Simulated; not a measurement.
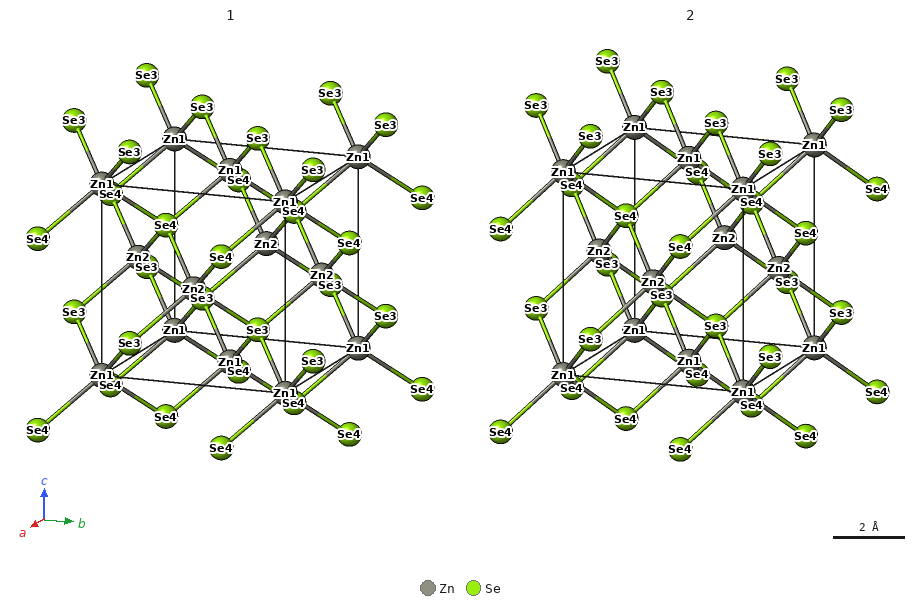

Two geometries of crystalline ZnSe (set up in F-43m): one is the relaxed structure, the other was perturbed away from it. A ball-and-stick model of the conventional cell (2 times the calculation's cell), seen slightly off an axis. Lengths and directions refer to the drawn axes.

These are results of DFT PBEsol, scalar-relativistic, plane waves, PAW, not measurements. (plane-wave cutoff 420 eV; k-point mesh 8 × 8 × 6; occupations gaussian; smearing width 0.02 eV; no spin polarisation)

Which is the distorted one, and what does the distortion cost?

Structure 2 is the perturbed one. Uniaxial strain along c, +6.0 %, is applied. The a and b axes and the atoms are relaxed. The energy rises by 13.1 meV per atom. The pressure goes from 0.0 to −1.1 GPa. The principal stresses (compression positive) are −3.3 GPa along c and none across it. The gap on the k-mesh goes from 1.24 to 1.04 eV. The volume changes by +1.6 %, with a = b 5.633 → 5.515 Å (−2.1 %), c 5.633 → 5.971 Å (+6.0 %). No atom moves by more than 0.005 Å relative to the cell. Among the bonded contacts that change: Se–Zn 2.439 → 2.456 Å. The space group (tolerance 0.01 Å) goes from F-43m (No. 216) to I-4m2 (No. 119).

Wall-clock times with 4 atoms in the input, where recorded: PBEsol single point, 9 s on one thread of Intel Xeon 6975P-C (Granite Rapids); PBEsol cell relaxation, 33 s on one thread of AMD EPYC 9R14 (Zen 4). This isn't a like-for-like benchmark. The hosts were shared with other jobs. The program was a development build.
